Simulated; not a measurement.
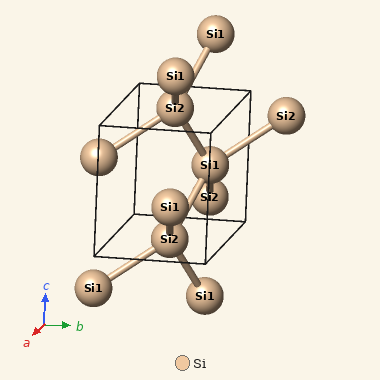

The system is Si (I4_1/amd, No. 141; 2 atoms in the cell); the picture shows the reference structure. The cell is strained homogeneously, by one strain along x and y and another along z, with fractional coordinates fixed (x along [1 0 0], z along [0 0 1] of the conventional cell). The first coordinate is: strain along x and y; the second: strain along z. The scan uses a 5 × 5 grid. All energies are given in meV/atom relative to the lowest grid point. The reference cell is the one listed in the database, not relaxed at this level. Computed with an electronic-structure code, DFT LDA, scalar-relativistic, plane waves, PAW. Settings: cutoff 420 eV, k-mesh 20×20×20, gaussian smearing 0.15 eV, no spin polarisation.

Its coordinates:

```
CELL_PARAMETERS angstrom
-2.37137 2.37137 1.32927
2.37137 -2.37137 1.32927
2.37137 2.37137 -1.32927
ATOMIC_POSITIONS crystal
Si 0.25000 0.75000 0.50000
Si 0.50000 0.50000 0.00000
```

Range: strain along x and y from −8 to 8 %; strain along z from −8 to 8 %.

**Predict the map.**

The lowest grid point is at strain along x and y = 0 %, strain along z = 0 %. It is the only kind of minimum in the scanned range. The highest grid point, strain along x and y = −8 %, strain along z = −8 %, lies 390 meV/atom above the lowest. Round the minimum the valley is somewhat tilted: raising strain along x and y shifts the best value of strain along z downwards (coupling k₁₂/√(k₁₁k₂₂) about 0.5).

```csv
"strain along z ↓, strain along x and y →",−8,−4,0,4,8
8,176,50,48,124,250
4,193,40,17,76,188
0,226,48,0,40,135
−4,289,79,6,22,102
−8,390,148,45,41,103
```

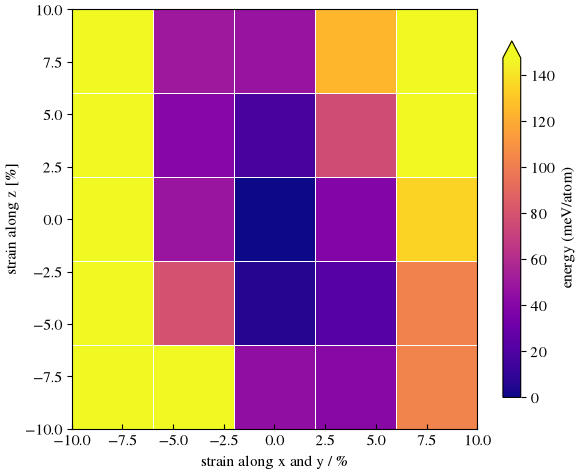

Drawn: one coloured cell a grid point, one colour for all values above the top of the scale.
